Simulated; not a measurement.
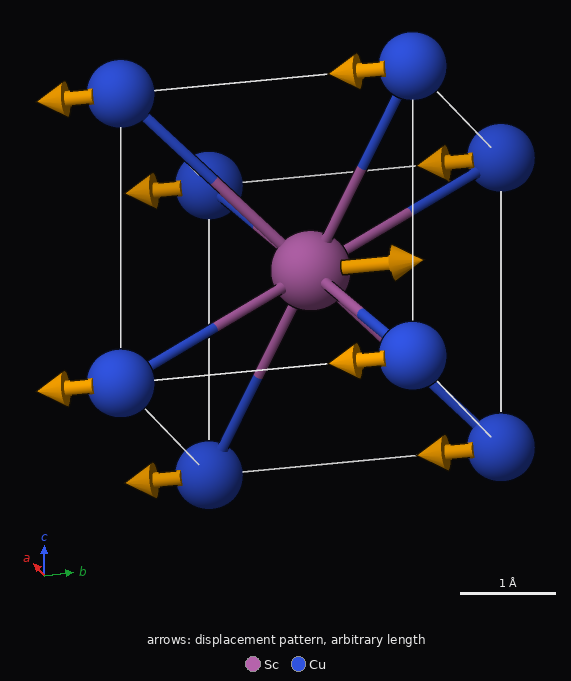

One vibrational mode of crystalline ScCu at the zone centre. Displacements are drawn as orange arrows; their common scale and sign are arbitrary. A ball-and-stick model of the cell of the calculation, seen from a free direction.

The calculation used DFT PBEsol, scalar-relativistic, plane waves, PAW. Settings: plane-wave cutoff 420 eV; k-point mesh 16 × 16 × 16; occupations fermi dirac; smearing width 0.15 eV; no spin polarisation.

The frequencies depend somewhat on the k-mesh and the smearing.

**What mode is this, and where does it lie in the spectrum?**

This is the T₁u mode (triply degenerate; one member of the set is drawn) at 194 cm⁻¹, the only optical level, infrared-active by symmetry. The Sc sublattice moves against the Cu sublattice, along b; the kinetic energy is shared as Sc 59 %, Cu 41 %. The crystal is a metal, so free carriers screen the infrared response.

The PBEsol phonon run behind this took 20 min of wall time on 2 threads of Intel Xeon Platinum 8259CL (Skylake/Cascade Lake), with a peak memory of 3.7 GiB. The host was shared, and the program was a development build.
